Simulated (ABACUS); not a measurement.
**GaN: band-structure run (part 1 of 2)**

System: GaN (P6₃mc, 4 atoms in the cell).
Method: Kohn-Sham DFT of a periodic cell, PBEsol, PseudoDojo NC SR 0.4.1 PBE standard, no spin polarisation (ABACUS 3.10.1).

The structure derives from an entry of the Crystallography Open Database.

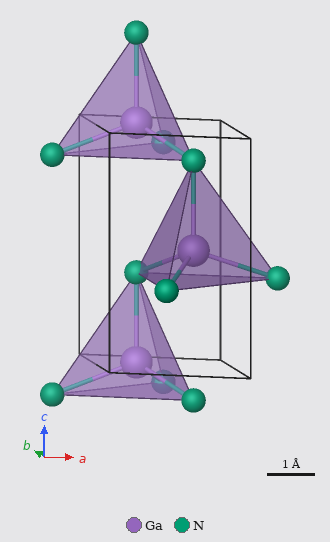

The structure as given in the input (polyhedral view of the cell of the calculation, seen slightly off an axis; polyhedra are completed across the faces of the cell).

Results in brief

| quantity | value |
| --- | --- |
| outcome | converged |
| space group (tolerance 0.01 Å) | P6₃mc (186) |
| electrons treated | 36 |
| free energy | −4714.7624 eV |
| Fermi energy of the self-consistent step | 11.676 eV |
| gap on the k-point mesh | 1.89 eV |
| pressure | 1.72 GPa |
| largest force (length of the vector) | 0.134 eV/Å |
| hardware | 4 threads of Intel Xeon @ 2.90GHz (Ice Lake), 16 GiB of memory available, shared host |

Input file
```
INPUT_PARAMETERS
suffix              GaN
calculation         scf
basis_type          pw
pseudo_dir          ./
symmetry            1
dft_functional      pbesol
ecutwfc             84
pseudo_rcut         10
nspin               1
nbands              28
ks_solver           dav
smearing_method     fd
smearing_sigma      0.00367493
scf_thr             1e-08
scf_nmax            100
mixing_type         broyden
mixing_beta         0.7
cal_force           1
cal_stress          1
out_chg             1
kpar                4
```

File STRU
```
ATOMIC_SPECIES
Ga 69.7230 Ga.upf
N 14.0070 N.upf

LATTICE_CONSTANT
1.8897261246

LATTICE_VECTORS
3.1800000000 0.0000000000 0.0000000000
-1.5900000000 2.7539607840 0.0000000000
0.0000000000 0.0000000000 5.1660000000

ATOMIC_POSITIONS
Direct

Ga
0.0
2
0.6666666667 0.3333333333 0.5000000000 1 1 1
0.3333333333 0.6666666667 0.0000000000 1 1 1

N
0.0
2
0.6666666667 0.3333333333 0.8750000000 1 1 1
0.3333333333 0.6666666667 0.3750000000 1 1 1
```

File KPT
```
K_POINTS
0
Gamma
8 8 4 0 0 0
```

Launch command:
```bash
OMP_NUM_THREADS=1 mpirun -np 4 abacus > log
```

Output
```
ABACUS v3.10.1

               Atomic-orbital Based Ab-initio Computation at UStc

 ------------------------------------------------------------------------------------

 READING GENERAL INFORMATION
                           global_out_dir = OUT.GaN/
                           global_in_card = INPUT
                               pseudo_dir = ./
                              orbital_dir =
                                    DSIZE = 4
                                    GSIZE = 1

 READING UNITCELL INFORMATION
                                    ntype = 2
                  lattice constant (Bohr) = 1.88973
              lattice constant (Angstrom) = 1

 READING ATOM TYPE 1
                               atom label = Ga
                      L=0, number of zeta = 1
                      L=1, number of zeta = 1
                      L=2, number of zeta = 1
             number of atom for this type = 2

 READING ATOM TYPE 2
                               atom label = N
                      L=0, number of zeta = 1
                      L=1, number of zeta = 1
                      L=2, number of zeta = 1
             number of atom for this type = 2

                        TOTAL ATOM NUMBER = 4
DIRECT COORDINATES
    atom                   x                   y                   z     mag                  vx                  vy                  vz
taud_Ga1            0.6666666667        0.3333333333        0.5000000000  0.0000        0.0000000000        0.0000000000        0.0000000000
taud_Ga2            0.3333333333        0.6666666667        0.0000000000  0.0000        0.0000000000        0.0000000000        0.0000000000
taud_N1            0.6666666667        0.3333333333        0.8750000000  0.0000        0.0000000000        0.0000000000        0.0000000000
taud_N2            0.3333333333        0.6666666667        0.3750000000  0.0000        0.0000000000        0.0000000000        0.0000000000

                          Volume (Bohr^3) = 305.306
                             Volume (A^3) = 45.2417

 Lattice vectors: (Cartesian coordinate: in unit of a_0)
                +3.18                  +0                  +0
                -1.59            +2.75396                  +0
                   +0                  +0              +5.166
 Reciprocal vectors: (Cartesian coordinate: in unit of 2 pi/a_0)
            +0.314465           +0.181557                  -0
                   -0           +0.363113                  -0
                   +0                  -0           +0.193573
 The esolver type has been set to : ksdft_pw

                PAO radial cut off (Bohr) = 10

 Read in pseudopotential file is Ga.upf
                     pseudopotential type = NC
          exchange-correlation functional = PBE
                 nonlocal core correction = 1
                        valence electrons = 13
                                     lmax = 2
                           number of zeta = 3
                     number of projectors = 6
                           L of projector = 0
                           L of projector = 0
                           L of projector = 1
                           L of projector = 1
                           L of projector = 2
                           L of projector = 2
 XC functional updated to : pbesol
          exchange-correlation functional = PBESOL
                PAO radial cut off (Bohr) = 10

 Read in pseudopotential file is N.upf
                     pseudopotential type = NC
          exchange-correlation functional = PBE
                 nonlocal core correction = 1
                        valence electrons = 5
                                     lmax = 1
                           number of zeta = 2
                     number of projectors = 4
                           L of projector = 0
                           L of projector = 0
                           L of projector = 1
                           L of projector = 1
 XC functional updated to : pbesol
          exchange-correlation functional = PBESOL
     initial pseudo atomic orbital number = 26

 SETUP THE ELECTRONS NUMBER
            electron number of element Ga = 13
      total electron number of element Ga = 26
             electron number of element N = 5
       total electron number of element N = 10
            AUTOSET number of electrons:  = 36
                           occupied bands = 18
                                   NBANDS = 28
                                   NLOCAL = 36

%%%%%%%%%%%%%%%%%%%%%%%%%%%%%%%%%%%%%%%%%%%%%%%%%%%%%%%%%%%%%%%%%%%%%%%%%%%%%%%%%%%%%%%%%%%%%%%%%%%%%%%%%%
 Warning: the number of valence electrons in pseudopotential > 3 for Ga: [Ar] 3d10 4s2 4p1
 Pseudopotentials with additional electrons can yield (more) accurate outcomes, but may be less efficient.
 If you're confident that your chosen pseudopotential is appropriate, you can safely ignore this warning.
%%%%%%%%%%%%%%%%%%%%%%%%%%%%%%%%%%%%%%%%%%%%%%%%%%%%%%%%%%%%%%%%%%%%%%%%%%%%%%%%%%%%%%%%%%%%%%%%%%%%%%%%%%

 SETUP THE PLANE WAVE BASIS
 energy cutoff for charge/potential (unit:Ry) = 336
            fft grid for charge/potential = [ 36, 36, 60 ]
                        fft grid division = [ 1, 1, 1 ]
        big fft grid for charge/potential = [ 36, 36, 60 ]
                                     nbxx = 77760
                                     nrxx = 77760

 SETUP PLANE WAVES FOR CHARGE/POTENTIAL
                    number of plane waves = 31863
                         number of sticks = 847

 PARALLEL PW FOR CHARGE/POTENTIAL
     PROC   COLUMNS(POT)             PW
        1            847          31863
 --------------- sum -------------------
        1            847          31863
                            number of |g| = 1529
                                  max |g| = 30.3768
                                  min |g| = 0

----------- Double Check Mixing Parameters Begin ------------
mixing_type: broyden
mixing_beta: 0.7
mixing_gg0: 1
mixing_gg0_min: 0.1
mixing_ndim: 8
----------- Double Check Mixing Parameters End ------------

 LATTICE VECTORS: (CARTESIAN COORDINATE: IN UNIT OF A0)
                +3.18                  +0                  +0
                -1.59            +2.75396                  +0
                   +0                  +0              +5.166
                       right hand lattice = 1
                                   NORM_A = 3.18
                                   NORM_B = 3.18
                                   NORM_C = 5.166
                           ALPHA (DEGREE) = 90
                           BETA  (DEGREE) = 90
                           GAMMA (DEGREE) = 120

 The lattice vectors have been changed (STRU_SIMPLE.cif)

(for optimal symmetric configuration:)
                             BRAVAIS TYPE = 4
                     BRAVAIS LATTICE NAME = 04. Hexagonal cell
                                    ibrav = 4
                                    IBRAV = 4
                                  BRAVAIS = HEXAGONAL CELL
                       LATTICE CONSTANT A = 3.18
                                C/A RATIO = 1.62453
Original cell was already a primitive cell.
                        ROTATION MATRICES = 24
              PURE POINT GROUP OPERATIONS = 6
                   SPACE GROUP OPERATIONS = 12
                                       C2 = 0
                                       C3 = 2
                                       C4 = 0
                                       C6 = 0
                                       S1 = 3
                                       S3 = 0
                                       S4 = 0
                                       S6 = 0
                              POINT GROUP = C_3v
                                       C2 = 1
                                       C3 = 2
                                       C4 = 0
                                       C6 = 2
                                       S1 = 6
                                       S3 = 0
                                       S4 = 0
                                       S6 = 0
               POINT GROUP IN SPACE GROUP = C_6v

 SETUP K-POINTS
                                    nspin = 1
                   Input type of k points = Monkhorst-Pack(Gamma)
                                   nkstot = 256
                       right hand lattice = 1
(for reciprocal lattice: )
                             BRAVAIS TYPE = 4
                     BRAVAIS LATTICE NAME = 04. Hexagonal cell
                                    ibrav = 4
                       right hand lattice = 1
(for k-lattice: )
                             BRAVAIS TYPE = 4
                     BRAVAIS LATTICE NAME = 04. Hexagonal cell
                                    ibrav = 4
                       right hand lattice = 1
                        ROTATION MATRICES = 24
                               nkstot_ibz = 30
K-POINTS REDUCTION ACCORDING TO SYMMETRY
     IBZ    DIRECT_X    DIRECT_Y    DIRECT_Z  WEIGHT  ibz2bz
       1  0.00000000  0.00000000  0.00000000  0.0039       0
       2 -0.12500000  0.12500000  0.00000000  0.0234       1
       3 -0.25000000  0.25000000  0.00000000  0.0234       2
       4 -0.37500000  0.37500000  0.00000000  0.0234       3
       5  0.50000000  0.50000000  0.00000000  0.0117       4
       6 -0.12500000  0.25000000  0.00000000  0.0234       9
       7 -0.25000000  0.37500000  0.00000000  0.0469      10
       8  0.50000000  0.37500000  0.00000000  0.0469      11
       9  0.50000000  0.25000000  0.00000000  0.0234      18
      10  0.37500000  0.37500000  0.00000000  0.0234      19
      11  0.00000000  0.00000000  0.25000000  0.0078      64
      12 -0.12500000  0.12500000  0.25000000  0.0469      65
      13 -0.25000000  0.25000000  0.25000000  0.0469      66
      14 -0.37500000  0.37500000  0.25000000  0.0469      67
      15  0.50000000  0.50000000  0.25000000  0.0234      68
      16 -0.12500000  0.25000000  0.25000000  0.0469      73
      17 -0.25000000  0.37500000  0.25000000  0.0938      74
      18  0.50000000  0.37500000  0.25000000  0.0938      75
      19  0.50000000  0.25000000  0.25000000  0.0469      82
      20  0.37500000  0.37500000  0.25000000  0.0469      83
      21  0.00000000  0.00000000  0.50000000  0.0039     128
      22 -0.12500000  0.12500000  0.50000000  0.0234     129
      23 -0.25000000  0.25000000  0.50000000  0.0234     130
      24 -0.37500000  0.37500000  0.50000000  0.0234     131
      25  0.50000000  0.50000000  0.50000000  0.0117     132
      26 -0.12500000  0.25000000  0.50000000  0.0234     137
      27 -0.25000000  0.37500000  0.50000000  0.0469     138
      28  0.50000000  0.37500000  0.50000000  0.0469     139
      29  0.50000000  0.25000000  0.50000000  0.0234     146
      30  0.37500000  0.37500000  0.50000000  0.0234     147

                               nkstot now = 30
[... K-POINTS DIRECT COORDINATES: 30 rows ...]

           k-point number in this process = 8
       minimum distributed K point number = 7
[... stars of the k points ...]

[... K-POINTS CARTESIAN COORDINATES: 8 rows ...]

[... K-POINTS DIRECT COORDINATES: 8 rows ...]

 SETUP PLANE WAVES FOR WAVE FUNCTIONS
     energy cutoff for wavefunc (unit:Ry) = 84
              fft grid for wave functions = [ 36, 36, 60 ]
                    number of plane waves = 5503
                         number of sticks = 253

 PARALLEL PW FOR WAVE FUNCTIONS
     PROC   COLUMNS(POT)             PW
        1            253           5503
 --------------- sum -------------------
        1            253           5503

 SETUP NONLOCAL PSEUDOPOTENTIALS IN PLANE WAVE BASIS
 Ga non-local projectors:
 projector 1 L=0
 projector 2 L=0
 projector 3 L=1
 projector 4 L=1
 projector 5 L=2
 projector 6 L=2
 N non-local projectors:
 projector 1 L=0
 projector 2 L=0
 projector 3 L=1
 projector 4 L=1
      TOTAL NUMBER OF NONLOCAL PROJECTORS = 52

 Init Non-Local PseudoPotential table :
 Init Non-Local-Pseudopotential done.

                                     npwx = 3995

 Make real space PAO into reciprocal space.
       max mesh points in Pseudopotential = 1001
     dq(describe PAO in reciprocal space) = 0.01
                                    max q = 1104

 number of pseudo atomic orbitals for Ga is 3
WARNING: norm of atomic wavefunction # 2 of atomic type Ga is 0.999997, renormalized
WARNING: norm of atomic wavefunction # 3 of atomic type Ga is 0.998668, renormalized

 number of pseudo atomic orbitals for N is 2
WARNING: norm of atomic wavefunction # 2 of atomic type N is 0.999999, renormalized

 -------------------------------------------
 SELF-CONSISTENT
 -------------------------------------------
                                 init_chg = atomic

 PW ALGORITHM --------------- ION=   1  ELEC=   1--------------------------------

 Density error is 0.91915177365
                          Error Threshold = 0.01
----------------------------------------------------------
     Energy           Rydberg                 eV
----------------------------------------------------------
 E_KohnSham     -346.1547795077      -4709.6773912388
 E_Harris       -346.6803872437      -4716.8286513612
 E_Fermi        0.7044705891         9.5848140845
----------------------------------------------------------

 PW ALGORITHM --------------- ION=   1  ELEC=   2--------------------------------

 Density error is 0.515210079
                          Error Threshold = 0.00255319937125
----------------------------------------------------------
     Energy           Rydberg                 eV
----------------------------------------------------------
 E_KohnSham     -346.4294970015      -4713.4151144945
 E_Harris       -346.8223548532      -4718.7602197817
 E_Fermi        0.9445844567         12.8517308529
----------------------------------------------------------

 PW ALGORITHM --------------- ION=   1  ELEC=   3--------------------------------
```
